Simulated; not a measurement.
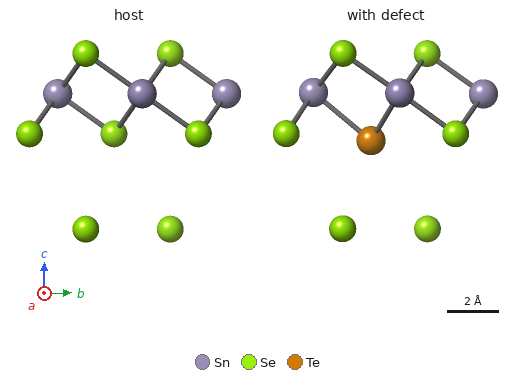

Left: perfect SnSe2. Right: the same region with one point defect, after relaxing the atoms in a supercell of 36 sites. Style: ball-and-stick. Shown: the atoms within 5.4 Å of one point, in a slice 5.0 Å thick across the line of sight, along the a axis.

The calculation used DFT PBE, scalar-relativistic, plane waves, PAW. Set-up: plane-wave cutoff 420 eV; k-point mesh 2 × 2 × 2; occupations gaussian; smearing width 0.01 eV; mesh shifted by (0.5, 0.5, 0.5); collinear spin. The cell is small and the k-mesh coarse, so the numbers are rough. A uniform background neutralises the charged cell. The axes drawn are those of the host's conventional cell.

What kind of defect was made?

Answer. A selenium atom is replaced by tellurium.

The charge state of the cell is +1.

How does the lattice respond?

Answer. In the host the Se atom has 3 Sn at 2.75 Å; the Te atom ends with 3 Sn at 2.96 to 2.98 Å. Of the host's atoms, a tin atom moves furthest from its site, by 0.06 Å. The Te atom itself moves about 0.28 Å from where it was put, the exact value depending on how a shift of the host is counted. The cell's net moment is 1.00 μB.

Wall times with 36 atoms in the input, where recorded: PBE single point, 21 s on 4 threads of virtual AMD Turin (Zen 5); PBE relaxation, 19 min on 4 threads of Intel Xeon at 2.7 GHz. Each time covers all that its run computed. The machines were shared with other jobs. The program was a development build.
